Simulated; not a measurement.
Al7As8: several calculations on one system

### Relaxation

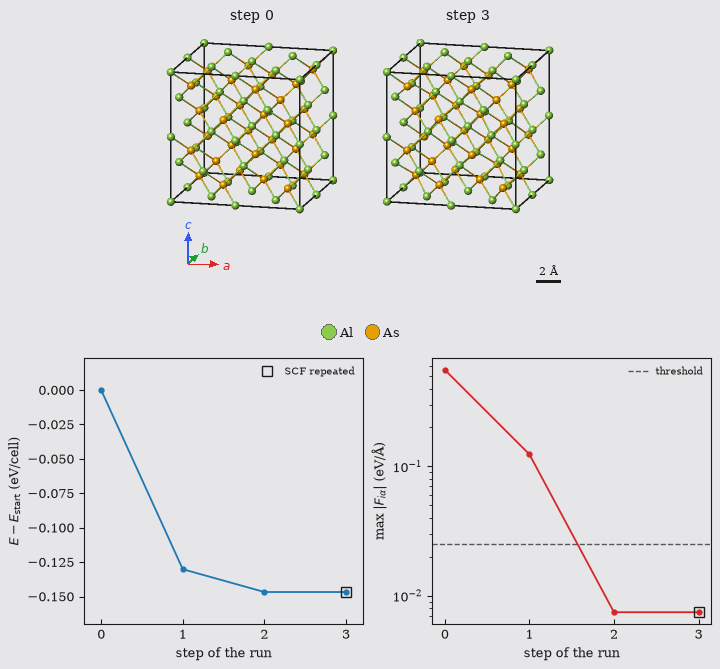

First and last geometry of a relaxation of a defect cell of composition Al$_{7}$As$_{8}$ (cell charge −1), with the history of the run. A ball-and-stick model of the conventional cell (4 times the calculation's cell), seen slightly off an axis. Lengths and directions refer to the drawn axes.

Case: Al vacancy (site a), charge -1, atoms relaxed at the host's cell.

Theory: DFT PBE, scalar-relativistic, plane waves, PAW. (plane-wave cutoff 420 eV; k-point mesh 2 × 2 × 2; occupations gaussian; smearing width 0.01 eV; collinear spin; atoms relaxed in a fixed cell; force threshold 0.025 eV/Å; at most 45 steps)

Question: What do the curves and the structures tell?

Answer: It converged. After 2 accepted moves (3 points after the start) the energy has fallen by 0.147 eV per cell of the calculation. Largest force component: 0.56 eV/Å at the start, 0.0075 eV/Å at the end. 1 step only repeated the SCF at the same geometry. The largest moves, 0.090 Å, are those of As atoms. Largest moves by element: As 0.090 Å, Al 0.058 Å. The cell stays as it was. Among the contacts that change: Al–As 2.476 → 2.506 Å. Among the angles between lasting bonds that change: As–Al–As 109.1° → 115.2°, Al–As–Al 109.7° → 106.5°, As–Al–As 109.8° → 107.1°. The run took 14 s on 4 threads of AMD EPYC 9R14 (Zen 4), with other jobs on the host, peak memory 1.1 GiB.

Limits of the set-up: the k-point mesh may be coarse for a cell with partly filled bands; the periodic images lie only 8.1 Å apart, so the values are limited by the cell's size; the cell is charged, on a uniform background, and energies carry no finite-size correction.

### Relaxation

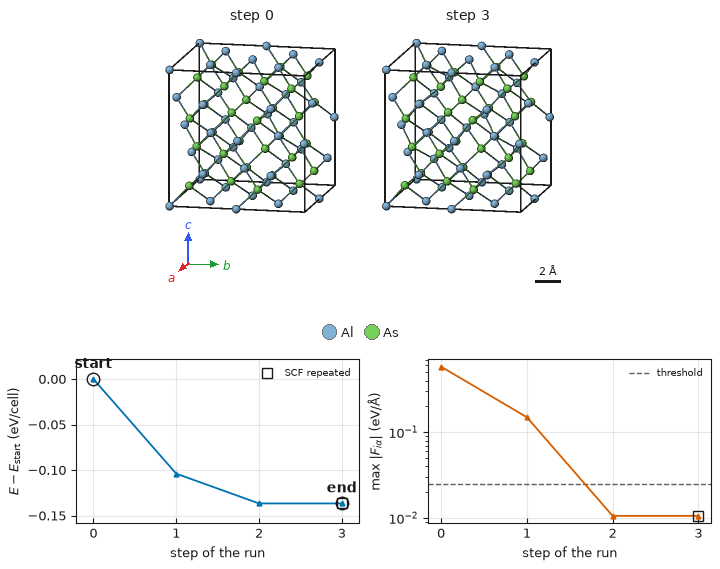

First and last geometry of a relaxation of a defect cell of composition Al7As8 (cell charge −2), with the history of the run. The picture is a ball-and-stick view of the conventional cell (4 times the calculation's cell), seen slightly off an axis. Lengths and directions refer to the drawn axes.

Case: Al vacancy (site a), charge -2, atoms relaxed at the host's cell.

All numbers below come from DFT PBE, scalar-relativistic, plane waves, PAW. Set-up: plane-wave cutoff 420 eV; k-point mesh 2 × 2 × 2; occupations gaussian; smearing width 0.01 eV; collinear spin; atoms relaxed in a fixed cell; force threshold 0.025 eV/Å; at most 45 steps.

Question: What do the curves and the structures tell?

Answer: It converged. The largest moves, 0.063 Å, are those of As atoms. By element the largest moves are As 0.063 Å, Al 0.061 Å. The lattice vectors keep their values. Some distances before and after: Al–As 2.506 → 2.541 Å, Al–As 2.492 → 2.500 Å, Al–As 2.484 → 2.477 Å. Among the angles between lasting bonds that change: As–Al–As 115.2° → 120.3°, Al–As–Al 106.5° → 103.6°, As–Al–As 107.1° → 104.5°. After 2 accepted moves (3 points after the start) the energy has fallen by 0.137 eV per cell of the calculation. Largest force component: 0.58 eV/Å at the start, 0.011 eV/Å at the end. 1 step only repeated the SCF at the same geometry. Cost: 9.6 s on 4 threads of AMD EPYC 9R14 (Zen 4) (shared host), peak memory 1.1 GiB.

Limits of the set-up: the k-point mesh may be coarse for a cell with partly filled bands; the periodic images lie only 8.1 Å apart, so the values are limited by the cell's size; the cell is charged, on a uniform background, and energies carry no finite-size correction.

### Defect

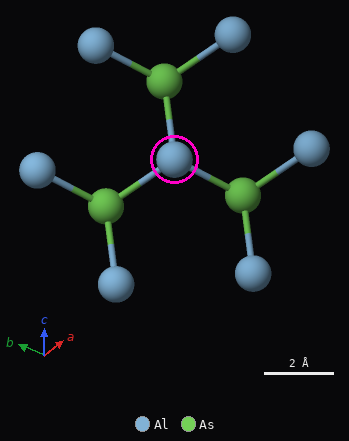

Perfect AlAs. Style: ball-and-stick. Shown: the atoms within 4.6 Å of one point, in a slice 4.2 Å thick across the line of sight, from a free direction.

Theory: DFT PBE, scalar-relativistic, plane waves, PAW. Set-up: plane-wave cutoff 420 eV; k-point mesh 2 × 2 × 2; occupations gaussian; smearing width 0.01 eV; collinear spin. The cell is small and the k-mesh coarse, so the numbers are rough. A uniform background neutralises the charged cell. The axes drawn are those of the host's conventional cell.

An aluminium atom is taken out (a vacancy) at the ringed place, in charge state −1. The supercell has 16 sites, and the atoms are relaxed at the host's cell.

> Predict the relaxed surroundings of the defect.

Around the empty Al site the host had 4 As at 2.48 Å; after relaxation the nearest atoms are 4 As at 2.39 Å. Of the host's atoms, an arsenic atom moves furthest from its site, by 0.09 Å.

The relaxed defect, seen from the same direction:

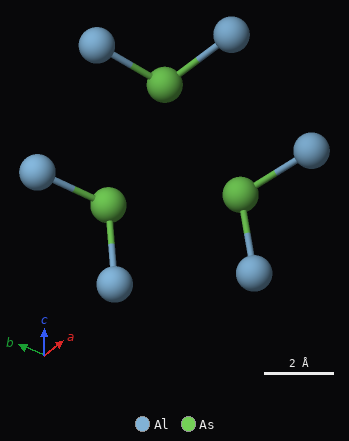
